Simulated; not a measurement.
A periodic structure is given below.

```yaml
crystal:
  lattice:
    - [6.07200, 0.00000, 0.00000]
    - [0.00000, 6.07200, 0.00000]
    - [0.00000, 0.00000, 6.07200]
  atoms:
    - { symbol: Hg, position: [0.00000, 0.00000, 0.00000] }
    - { symbol: Se, position: [0.25000, 0.25000, 0.25000] }
    - { symbol: Hg, position: [0.00000, 0.50000, 0.50000] }
    - { symbol: Se, position: [0.25000, 0.75000, 0.75000] }
    - { symbol: Hg, position: [0.50000, 0.00000, 0.50000] }
    - { symbol: Se, position: [0.75000, 0.25000, 0.75000] }
    - { symbol: Hg, position: [0.50000, 0.50000, 0.00000] }
    - { symbol: Se, position: [0.75000, 0.75000, 0.25000] }
```

Characterise the structure given above.

Its composition is HgSe. It is face-centred cubic, space group F-43m (No. 216). The structure is of the kind named zinc blende (sphalerite type). One cell contains 4 Hg, 4 Se, 8 atoms in all. Hg is coordinated by four Se in a tetrahedral arrangement at 2.63 Å. About every Se there are four Hg in a tetrahedral arrangement at 2.63 Å. The bonds build a three-dimensional framework.

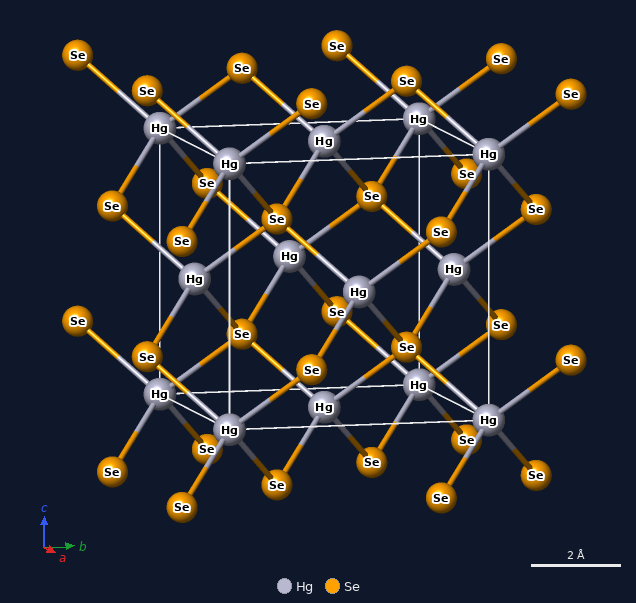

This ball-and-stick model is shown slightly off an axis. Thin lines show the conventional unit cell, with boundary atoms drawn in all their periodic places. Bonded atoms from the next cells complete the picture. Colours: mercury light grey, selenium orange.

The cell started as a structure based on an entry of the Crystallography Open Database. Earlier steps of the study, as a rule a relaxation of our own, may have changed the cell and positions, so they can lie some per cent off the listed ones. It went into a calculation with the program.

Cost: a run of the r2SCAN single point behind this (2 atoms in its input) took 2.4 s of wall time on 2 threads of AMD EPYC 7R43 (Zen 3), with a peak memory of 0.51 GiB. The command was `dft run input.yaml --threads 2 --pin off --max-ram 5120MiB --backend cpu --events-out ev --progress --plain --runs-dir out`. The host was shared with other jobs. The program was a development build.
